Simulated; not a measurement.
Geometry relaxation, with input and output: CuMo7Te16 (charge +1) (part 2 of 4)

The same run, continued: CuMo7Te16 (defect cell, 24 atoms in the cell, total charge +1); DFT PBE+D3(BJ), scalar-relativistic, plane waves, PAW, spin-polarised; cutoff 420 eV, 3×3×2 k-mesh, Gaussian smearing of 0.01 eV, collinear spins. The structure derives from a Materials Project entry. It belongs to a series of runs on one base structure; here: Cu on a Mo site (d), charge +1, atoms relaxed at the host's cell.

Geometry of the input (Å; fractional positions):
```
3.4970  6.0569  0.0000
3.4970  -6.0569  0.0000
0.0000  0.0000  -13.7022
Te 0.1656  0.3291  0.8817
Te 0.1631  0.8280  0.8816
Te 0.6636  0.3252  0.8836
Te 0.6670  0.8280  0.8816
Te 0.3547  0.7053  0.3967
Te 0.3159  0.1654  0.3757
Te 0.8275  0.6534  0.3822
Te 0.8489  0.1606  0.3743
Te 0.3506  0.7053  0.1009
Te 0.3157  0.1614  0.1223
Te 0.8276  0.6534  0.1169
Te 0.8521  0.1674  0.1250
Te 0.1655  0.3291  0.6174
Te 0.1631  0.8281  0.6175
Te 0.6636  0.3252  0.6155
Te 0.6670  0.8280  0.6175
Cu 0.2040  0.4029  0.2486
Mo 0.1600  0.8134  0.2496
Mo 0.6625  0.3241  0.2496
Mo 0.6545  0.8128  0.2495
Mo 0.3325  0.6629  0.7495
Mo 0.3326  0.1620  0.7495
Mo 0.8294  0.6565  0.7495
Mo 0.8314  0.1619  0.7496
```

**Output, continued**
```
SCF iter   1: F=—  HF=-153025.492214 eV  |F-HF|=—  |Δ(HF+E_count)|=         —  Δρ=1.03e-2 (↑1.03e-2 ↓8.54e-3)  dr2=2.15e-1  dr2_m=4.31e-1  M=0.222 μB ∫|m|=0.319 μB  β_m=0.30  ethr=5.88e-5  ⟨swp⟩=2.3  Hψ=12578  notcnv=0  defer=588
preconditioner: auto → Resta (q_TF=auto, 2.533 Å⁻¹)  ε∞=7.4  [insulator: Δε(μ)=0.030 eV  Ē_g=7.424 eV  σ=0.010 eV  W_gap=0.97  n_scr=160 (ndim 8)  ℏωp=18.8 eV  f_vac=0.010  D(μ)=1.61/eV (n_scr^D=2)  ε∞_Penn≈7.4]
spin=Collinear: Resta preconditioning applied to the charge; magnetization (m = ρ↑ − ρ↓) channel mixes plain (no charge-response kernel on spin).
SCF iter   2: F=—  HF=-153025.582093 eV  |F-HF|=—  |Δ(HF+E_count)|=   8.99e-2  Δρ=7.13e-3 (↑7.13e-3 ↓6.09e-3)  dr2=8.20e-2  dr2_m=2.12e-1  M=0.221 μB ∫|m|=0.313 μB  β_m=0.57  ethr=5.77e-5  ⟨swp⟩=2.2  Hψ=6928  notcnv=0  defer=588
SCF iter   3: F=—  HF=-153025.703891 eV  |F-HF|=—  |Δ(HF+E_count)|=   1.22e-1  Δρ=4.29e-3 (↑4.29e-3 ↓3.83e-3)  dr2=4.94e-1  dr2_m=1.97e-2  M=0.222 μB ∫|m|=0.306 μB  β_m=0.50  ethr=2.21e-5  ⟨swp⟩=3.8  Hψ=7056  notcnv=0  defer=588
SCF iter   4: F=—  HF=-153025.671726 eV  |F-HF|=—  |Δ(HF+E_count)|=   3.22e-2  Δρ=5.05e-4 (↑4.85e-4 ↓5.05e-4)  dr2=6.42e-3  dr2_m=5.63e-5  M=0.222 μB ∫|m|=0.302 μB  β_m=0.48  ethr=2.21e-5  ⟨swp⟩=3.2  Hψ=7950  notcnv=0  defer=593
SCF iter   5: F=—  HF=-153025.671912 eV  |F-HF|=—  |Δ(HF+E_count)|=   1.85e-4  Δρ=2.72e-4 (↑2.72e-4 ↓2.46e-4)  dr2=2.00e-3  dr2_m=3.32e-5  M=0.222 μB ∫|m|=0.302 μB  β_m=0.49  ethr=1.72e-6  ⟨swp⟩=2.0  Hψ=7154  notcnv=0  defer=593
SCF iter   6: F=—  HF=-153025.671844 eV  |F-HF|=—  |Δ(HF+E_count)|=   6.77e-5  Δρ=1.72e-4 (↑1.68e-4 ↓1.72e-4)  dr2=6.06e-4  dr2_m=1.70e-5  M=0.222 μB ∫|m|=0.303 μB  β_m=0.57  ethr=5.39e-7  ⟨swp⟩=2.0  Hψ=6859  notcnv=0  defer=593
SCF iter   7: F=—  HF=-153025.671885 eV  |F-HF|=—  |Δ(HF+E_count)|=   4.10e-5  Δρ=1.18e-4 (↑1.18e-4 ↓1.03e-4)  dr2=6.91e-4  dr2_m=3.89e-6  M=0.222 μB ∫|m|=0.304 μB  β_m=0.57  ethr=1.63e-7  ⟨swp⟩=2.0  Hψ=6913  notcnv=0  defer=593
SCF iter   8: F=—  HF=-153025.671846 eV  |F-HF|=—  |Δ(HF+E_count)|=   3.90e-5  Δρ=3.41e-5 (↑3.41e-5 ↓2.99e-5)  dr2=3.63e-5  dr2_m=1.29e-6  M=0.222 μB ∫|m|=0.305 μB  β_m=0.68  ethr=1.63e-7  ⟨swp⟩=2.0  Hψ=4104  notcnv=0  defer=593
SCF iter   9: F=—  HF=-153025.671851 eV  |F-HF|=—  |Δ(HF+E_count)|=   4.82e-6  Δρ=3.20e-5 (↑3.20e-5 ↓2.85e-5)  dr2=3.67e-5  dr2_m=5.07e-7  M=0.222 μB ∫|m|=0.305 μB  β_m=0.68  ethr=3.43e-9  ⟨swp⟩=17.3  Hψ=34513  notcnv=0
iter 10 did not close the SCF: its close was put off for a magnetic moment that had not settled (scf_convergence_deferred on its scf_iter line)
SCF iter  10: F=-153025.671842 eV  HF=-153025.671849 eV  |F-HF|=6.84e-6  |Δ(HF+E_count)|=   1.47e-6  Δρ=1.71e-5 (↑1.71e-5 ↓1.67e-5)  dr2=8.47e-6  dr2_m=3.47e-7  M=0.222 μB ∫|m|=0.306 μB  β_m=0.73  ethr=3.43e-9  ⟨swp⟩=8.0  Hψ=28127  notcnv=0
iter 11 did not close the SCF: its close was put off for a magnetic moment that had not settled (scf_convergence_deferred on its scf_iter line)
SCF iter  11: F=-153025.671849 eV  HF=-153025.671849 eV  |F-HF|=6.50e-7  |Δ(HF+E_count)|=   3.34e-7  Δρ=7.02e-6 (↑7.02e-6 ↓5.88e-6)  dr2=9.94e-7  dr2_m=1.34e-7  M=0.222 μB ∫|m|=0.307 μB  β_m=0.81  ethr=2.28e-9  ⟨swp⟩=7.1  Hψ=24449  notcnv=0
iter 12 did not close the SCF: its close was put off for a magnetic moment that had not settled (scf_convergence_deferred on its scf_iter line)
SCF iter  12: F=-153025.671847 eV  HF=-153025.671850 eV  |F-HF|=2.80e-6  |Δ(HF+E_count)|=   3.86e-7  Δρ=9.09e-6 (↑6.10e-6 ↓9.09e-6)  dr2=3.07e-6  dr2_m=6.79e-8  M=0.222 μB ∫|m|=0.307 μB  β_m=0.67  ethr=2.67e-10  ⟨swp⟩=7.3  Hψ=25473  notcnv=0  recentre
iter 13 did not close the SCF: its close was put off for a magnetic moment that had not settled (scf_convergence_deferred on its scf_iter line)
SCF iter  13: F=-153025.671849 eV  HF=-153025.671850 eV  |F-HF|=1.17e-6  |Δ(HF+E_count)|=   1.17e-7  Δρ=5.62e-6 (↑5.62e-6 ↓5.47e-6)  dr2=1.33e-6  dr2_m=6.29e-8  M=0.222 μB ∫|m|=0.307 μB  β_m=0.60  ethr=2.67e-10  ⟨swp⟩=6.1  Hψ=23600  notcnv=0
SCF iter  14: F=-153025.671849 eV  HF=-153025.671850 eV  |F-HF|=5.23e-7  |Δ(HF+E_count)|=   7.70e-8  Δρ=4.50e-6 (↑4.50e-6 ↓3.52e-6)  dr2=5.53e-7  dr2_m=2.76e-8  M=0.222 μB ∫|m|=0.307 μB  ethr=2.67e-10  ⟨swp⟩=6.4  Hψ=23694  notcnv=0
SCF 2 converged in 14 iterations: F = -153025.671849 eV  dr2 = 5.53e-7
[... from here on the iterations of each SCF are left out, up to the last one ...]
relax step   2: F+E_penalty+E_count = -153025.67184929 eV  Δ(F+E_penalty+E_count) = +8.185e-2 eV  max|allowed force component| = 7.238e-1 eV/Å  Δτ_max = 0.1673 Å  (14 SCF iters, dr2 threshold 1.28e-5 eV, rejected (line search))
[... from here on the SCF iterations and repeated set-up lines of each step are left out, up to the last step ...]
SCF 3 converged in 18 iterations: F = -153025.786889 eV  dr2 = 2.77e-9
relax step   3: F+E_penalty+E_count = -153025.78688866 eV  Δ(F+E_penalty+E_count) = -3.319e-2 eV  max|allowed force component| = 1.443e-1 eV/Å  Δτ_max = 0.0836 Å  (18 SCF iters, accepted)
SCF 4 converged in 15 iterations: F = -153025.779532 eV  dr2 = 3.85e-8
relax step   4: F+E_penalty+E_count = -153025.77953233 eV  Δ(F+E_penalty+E_count) = +7.356e-3 eV  max|allowed force component| = 1.199e-1 eV/Å  Δτ_max = 0.0996 Å  (15 SCF iters, dr2 threshold 1.30e-6 eV, rejected (line search))
SCF 5 converged in 17 iterations: F = -153025.792524 eV  dr2 = 1.69e-9
relax step   5: F+E_penalty+E_count = -153025.79252375 eV  Δ(F+E_penalty+E_count) = -5.635e-3 eV  max|allowed force component| = 2.807e-2 eV/Å  Δτ_max = 0.0498 Å  (17 SCF iters, accepted)
SCF iter   1: F=—  HF=-153025.789083 eV  |F-HF|=—  |Δ(HF+E_count)|=         —  Δρ=1.23e-3 (↑1.23e-3 ↓1.04e-3)  dr2=2.12e-4  dr2_m=6.79e-3  M=0.222 μB ∫|m|=0.305 μB  β_m=0.30  ethr=3.19e-7  ⟨swp⟩=3.0  Hψ=8750  notcnv=0  defer=612
preconditioner: auto → Resta (q_TF=auto, 2.533 Å⁻¹)  ε∞=7.4  [insulator: Δε(μ)=0.037 eV  Ē_g=7.425 eV  σ=0.010 eV  W_gap=0.99  n_scr=160 (ndim 8)  ℏωp=18.8 eV  f_vac=0.010  D(μ)=0.80/eV (n_scr^D=2)  ε∞_Penn≈7.4]
spin=Collinear: Resta preconditioning applied to the charge; magnetization (m = ρ↑ − ρ↓) channel mixes plain (no charge-response kernel on spin).
SCF iter   2: F=—  HF=-153025.790665 eV  |F-HF|=—  |Δ(HF+E_count)|=   1.58e-3  Δρ=8.60e-4 (↑8.60e-4 ↓7.26e-4)  dr2=9.68e-5  dr2_m=3.33e-3  M=0.222 μB ∫|m|=0.305 μB  β_m=0.65  ethr=5.70e-8  ⟨swp⟩=2.0  Hψ=6566  notcnv=0  defer=612
SCF iter   3: F=—  HF=-153025.792991 eV  |F-HF|=—  |Δ(HF+E_count)|=   2.33e-3  Δρ=2.48e-4 (↑2.48e-4 ↓2.42e-4)  dr2=4.13e-3  dr2_m=5.37e-6  M=0.222 μB ∫|m|=0.304 μB  β_m=0.43  ethr=2.60e-8  ⟨swp⟩=2.5  Hψ=6886  notcnv=0  defer=612
SCF iter   4: F=—  HF=-153025.792722 eV  |F-HF|=—  |Δ(HF+E_count)|=   2.70e-4  Δρ=1.55e-5 (↑1.55e-5 ↓1.19e-5)  dr2=1.42e-6  dr2_m=6.43e-7  M=0.222 μB ∫|m|=0.304 μB  β_m=0.71  ethr=2.60e-8  ⟨swp⟩=2.0  Hψ=6718  notcnv=0  defer=612
SCF iter   5: F=—  HF=-153025.792723 eV  |F-HF|=—  |Δ(HF+E_count)|=   9.92e-7  Δρ=6.64e-6 (↑6.64e-6 ↓5.70e-6)  dr2=5.77e-7  dr2_m=9.73e-8  M=0.222 μB ∫|m|=0.304 μB  β_m=0.86  ethr=3.81e-10  ⟨swp⟩=2.0  Hψ=6777  notcnv=0  defer=612
SCF iter   6: F=—  HF=-153025.792724 eV  |F-HF|=—  |Δ(HF+E_count)|=   6.50e-7  Δρ=1.24e-5 (↑1.24e-5 ↓1.23e-5)  dr2=4.66e-6  dr2_m=4.86e-9  M=0.222 μB ∫|m|=0.304 μB  β_m=0.58  ethr=1.55e-10  ⟨swp⟩=2.0  Hψ=6790  notcnv=0  defer=612  recentre
iter 7 did not close the SCF: its close was put off for a magnetic moment that had not settled (scf_convergence_deferred on its scf_iter line)
SCF iter   7: F=-153025.792723 eV  HF=-153025.792723 eV  |F-HF|=5.80e-8  |Δ(HF+E_count)|=   4.75e-7  Δρ=1.64e-6 (↑1.58e-6 ↓1.64e-6)  dr2=7.14e-8  dr2_m=9.23e-10  M=0.222 μB ∫|m|=0.304 μB  β_m=0.57  ethr=2.69e-11  ⟨swp⟩=11.9  Hψ=27230  notcnv=0
iter 8 did not close the SCF: its close was put off for a magnetic moment that had not settled (scf_convergence_deferred on its scf_iter line)
SCF iter   8: F=-153025.792723 eV  HF=-153025.792723 eV  |F-HF|=1.71e-8  |Δ(HF+E_count)|=   2.21e-9  Δρ=7.98e-7 (↑7.27e-7 ↓7.98e-7)  dr2=2.38e-8  dr2_m=7.28e-10  M=0.222 μB ∫|m|=0.304 μB  β_m=0.60  ethr=1.92e-11  ⟨swp⟩=5.0  Hψ=20358  notcnv=0
SCF iter   9: F=-153025.792723 eV  HF=-153025.792723 eV  |F-HF|=2.79e-9  |Δ(HF+E_count)|=   1.11e-9  Δρ=3.43e-7 (↑3.22e-7 ↓3.43e-7)  dr2=4.49e-9  dr2_m=1.52e-10  M=0.222 μB ∫|m|=0.304 μB  ethr=6.39e-12  ⟨swp⟩=5.0  Hψ=19833  notcnv=0
SCF 6 converged in 9 iterations: F = -153025.792723 eV  dr2 = 4.49e-9
relax step   6: F+E_penalty+E_count = -153025.79272305 eV  Δ(F+E_penalty+E_count) = -1.993e-4 eV  max|allowed force component| = 5.656e-3 eV/Å  Δτ_max = 0.0096 Å  (9 SCF iters, accepted)
```

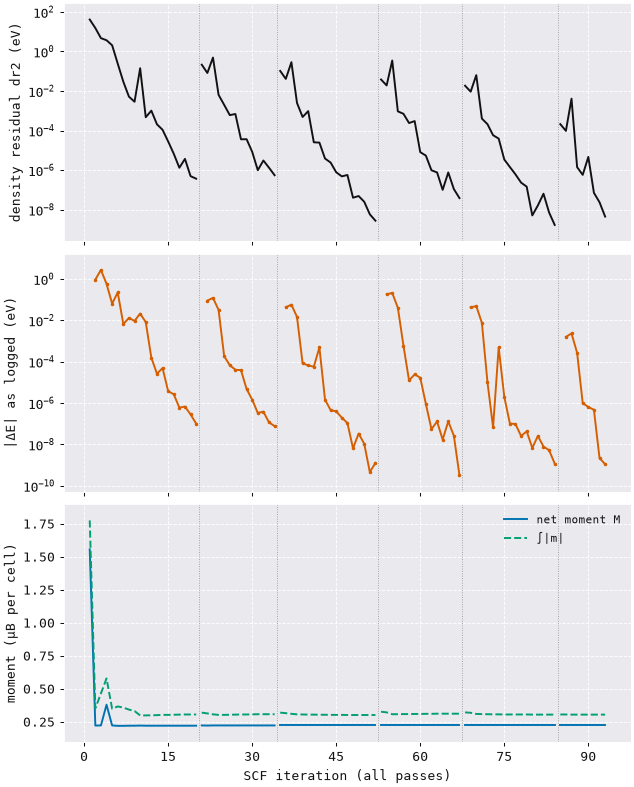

Figure 1. Convergence of the self-consistent field: density residual dr2, size of the energy change and magnetic moment against the SCF iteration. The dotted lines part the SCF passes of the relaxation: geometry steps, rejected trials and re-solves on a re-selected basis. The 6 passes take 9 to 20 iterations each, 93 in all. The net moment goes from 1.6 to 0.2 μB per cell.

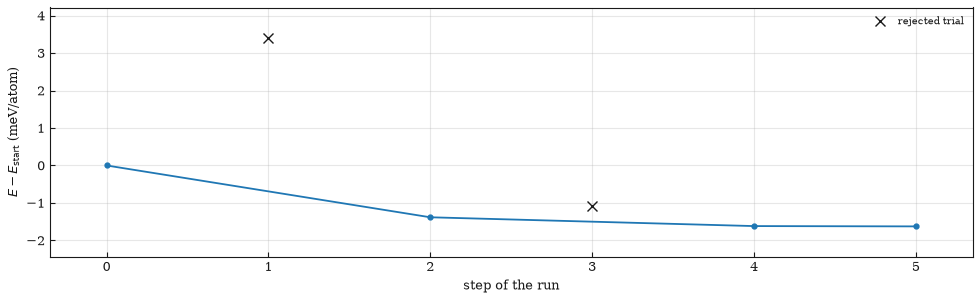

Figure 2. Progress of the relaxation, step by step (the first geometry is step 0 here and step 1 in the log).

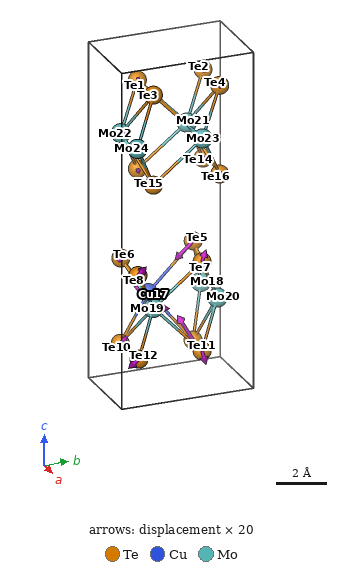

Figure 3. The starting structure with the displacements as pink arrows, magnified 20 times (ball-and-stick view of the cell of the calculation, seen slightly off an axis). Te9 moves most: 0.071 Å. By element the largest moves are Te 0.071 Å, Mo 0.035 Å, Cu 0.032 Å. The cell stays as it was. Among the contacts that change: Te9–Mo20 2.762 → 2.716 Å, Te5–Cu17 2.734 → 2.690 Å, Te8–Mo20 2.717 → 2.754 Å, Te5–Mo18 2.742 → 2.716 Å. Over 5 geometry steps the energy falls by 1.6 meV per atom. Largest force component: 0.45 eV/Å at the start, 0.0057 eV/Å at the end. The line search rejected the trial steps at points 1, 3 (counted from 0) and went back. (Atoms are counted from 1 in the order of the input.)

```
SCF converged after 9 iterations
Magnetization: 0.2221 μB (186.1111 up, 185.8889 down)
Absolute magnetization: 0.3075 μB (∫|ρ↑−ρ↓|, with the PAW one-centre terms)
Spin contamination: 0.0021 ħ² per cell (⟨S²⟩ above its minimum at these occupations)
Per-site moments (μB) at R_I (Å): [(0.0010872570602427844, 1.1191662325854268), (-0.00047805443273413504, 1.1202571380464261), (-0.0006650795853355161, 1.1207503302542612), (-0.00047863345268496315, 1.120282409326706), (0.011547392363575078, 1.1097357506028436), (-0.0024117894036547872, 1.1256517869211091), (-0.0008543559116042867, 1.1131206259161353), (-0.0024018667330233307, 1.1255822630733767), (0.011504858762236085, 1.109674272548978), (-0.002391497062531639, 1.1256852232800605), (-0.0008516004103208527, 1.1131408220888455), (-0.0024018019745923745, 1.1256632645307183), (0.0010897702976010288, 1.1191541576847757), (-0.0004816155692481386, 1.1202726918533163), (-0.0006712786795293516, 1.1207291661391512), (-0.0004800265512848291, 1.120256041738798), (0.0033759260489455703, 1.109674272548978), (0.011256495010025819, 1.1204231126211215), (0.08218704168735311, 1.1131206259161353), (0.011262109111319364, 1.1204132884631948), (0.0009612603019396019, 1.1191541576847757), (0.007105044230251517, 1.1202868370334171), (0.021788174403430994, 1.120256041738798), (0.007096442632469781, 1.1202794636859512)]
Free energy (F): -153025.792723 eV
Harris-Foulkes:  -153025.792723 eV  (|F-HF|=2.79e-9)
Internal energy: -153025.792683 eV  (E = F + TS)
E sigma→0 (E₀):  -153025.792703 eV
Entropy (-TS):   -0.000040 eV (-0.002 meV/atom)
Fermi energy:    12.922755 eV
--- Per-component energies (eV) ---
  E_band       = -4753.578022
  E_kinetic    = 6281.589147
  E_local      = -32547.127660  (includes V_loc(G=0)·N_el)
  E_nonlocal   = -3564.866964
  E_hartree    = 18004.283614
  E_xc         = -3359.652511
  E_vxc        = -3381.953637  (∫ρ·V_xc dr)
  E_paw        = -98676.653678  (= ΣΔE_a)
  E_vpaw       = -7549.787345  (= ΣTr[D̂ρ^β])
  E_aug_tail   = -0.002221  (compensation charges beyond the density's cutoff)
  E_ewald      = -39150.287571
  E_disp       = -13.074838  (pairwise vdW)
  E_smearing   = -0.000040  (= −TS)
  E_closure    = -0.000000  (closes the sum)
  E_deformation_potential = 18.497073  (in the stress; not in F)
  Σ components = -153025.792723   (vs F -153025.792723, Δ=0.00e0)
--- Forces (eV/Å), atoms counted from 1 ---
  atom   1  Te    -0.00006188     0.00006187     0.00048387
  atom   2  Te     0.00011187    -0.00001599    -0.00017769
  atom   3  Te     0.00049679    -0.00032543    -0.00032218
  atom   4  Te     0.00005172    -0.00014012    -0.00006323
  atom   5  Te    -0.00234355     0.00074461    -0.00204365
  atom   6  Te     0.00222906    -0.00070245    -0.00077089
  atom   7  Te    -0.00002339     0.00026345     0.00015547
  atom   8  Te     0.00293004    -0.00076692    -0.00052121
  atom   9  Te    -0.00190703     0.00107725     0.00280816
  atom  10  Te     0.00212066    -0.00114765    -0.00010383
  atom  11  Te     0.00021752     0.00107453    -0.00014330
  atom  12  Te     0.00283516    -0.00108115     0.00091075
  atom  13  Te     0.00005023     0.00022650    -0.00049272
  atom  14  Te     0.00000232    -0.00022096    -0.00003865
  atom  15  Te     0.00053176    -0.00030605     0.00026220
  atom  16  Te     0.00014838    -0.00015312     0.00003172
  atom  17  Cu     0.00137028    -0.00237688    -0.00048709
  atom  18  Mo    -0.00565613     0.00245589     0.00128312
  atom  19  Mo     0.00065171    -0.00154140     0.00045117
  atom  20  Mo    -0.00287444     0.00298931    -0.00101987
  atom  21  Mo    -0.00025460    -0.00001946    -0.00013637
  atom  22  Mo    -0.00049772     0.00032205     0.00004474
  atom  23  Mo    -0.00000715    -0.00034950    -0.00012558
  atom  24  Mo    -0.00012125    -0.00005858     0.00001607
  max |Σ_I F_I| component: 9.81e-6 eV/Å
--- Charged-cell corrections in eV (Makov–Payne, q = +1.000 e, ε = [22.466, 22.466, 13.206]) ---
  F (periodic)     = -153025.792723  (uncorrected; the corrections below are reported, never added to it)
  E_corr1          = +0.067151  (monopole, q²α_M/2ε̄L, of the cell on which ε is isotropic)
  F Makov-Payne    = -153025.725572  (F + E_corr1; no measured alignment; for a localised charge, not one spread in a band: unchecked)
  no potential alignment in this run, which stands beside a crystal: run the host's input off dft write-host-input, and read the two finished runs by dft place-levels (neither reads a slab, a wire or a sheet, whose cell leaves a vacuum)
--- Band table (eV; the first three rows and the last of 18) ---
```

The PBE+D3(BJ) relaxation behind this (24 atoms in its input) took 11 min of wall time on 4 threads of Intel Xeon 6975P-C (Granite Rapids), with a peak memory of 3.6 GiB. Launch command: `dft run input.yaml --threads 4 --pin off --max-ram 10240MiB --backend cpu --events-out ev --progress --plain --runs-dir out`. The machine was shared with other jobs. The program was a development build.
